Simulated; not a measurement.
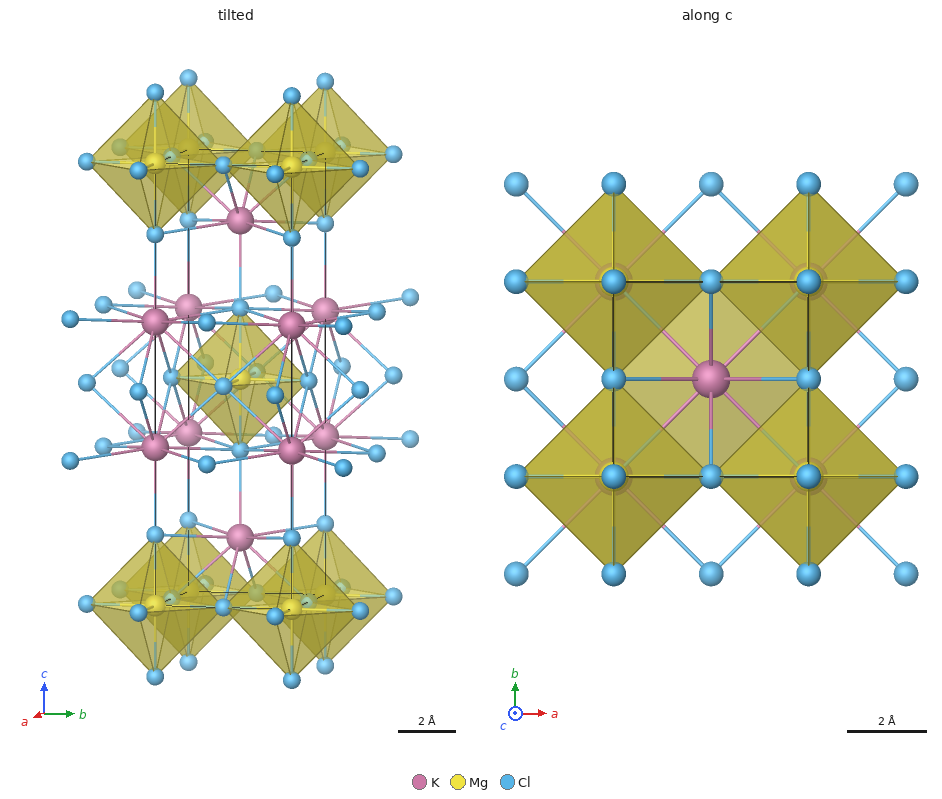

A polyhedral rendering, viewed slightly off an axis and along the c axis. The conventional unit cell is drawn as a box. Some neighbours outside the box are added.

K$_{2}$MgCl$_{4}$, K₂NiF₄ type, space group I4/mmm (No. 139), a = 4.937 Å, b = 4.937 Å, c = 15.609 Å, α = 90.00°, β = 90.00°, γ = 90.00°. The model was built from a structure listed in the Materials Project. Earlier steps of the study, as a rule a relaxation of our own, may have changed the cell and positions, so they can lie some per cent off the listed ones. A calculation with the program used it as input.

This one geometry was computed with an electronic-structure code (DFT, plane waves, PAW) at four levels of theory: PBE, PBE0, HSE06 and r2SCAN. It was relaxed beforehand with r2SCAN.

### How does the band gap change with the level of theory?

PBE: a gap of 4.92 eV, indirect; r2SCAN: a gap of 5.69 eV, indirect; HSE06: a gap of 6.27 eV, indirect; PBE0: a gap of 7.01 eV, indirect.

### Collect the results in a table.

| level | cutoff (eV) | k-mesh of the run's cell | gap (eV) | pressure (GPa) |
| --- | --- | --- | --- | --- |
| PBE | 420 | 8×8×8 | 4.92 | 1.0 |
| PBE0 | 420 | 4×4×4 | 7.01 | 0.4 |
| HSE06 | 420 | 4×4×4 | 6.27 | 0.4 |
| r2SCAN | 500 | 8×8×8 | 5.69 | 0.0 |

Gaps are taken on the k-mesh, the band path or extra points of each run.

Wall-clock times with 7 atoms in the input: PBE band structure, 8.5 s; r2SCAN single point, 18 s; HSE06 single point, 2.2 min; PBE0 single point, 2.3 min. They ran on 4 threads of Arm Neoverse V1. The times give a sense of scale, and aren't a controlled comparison. The hosts were shared, and the program was a development build.
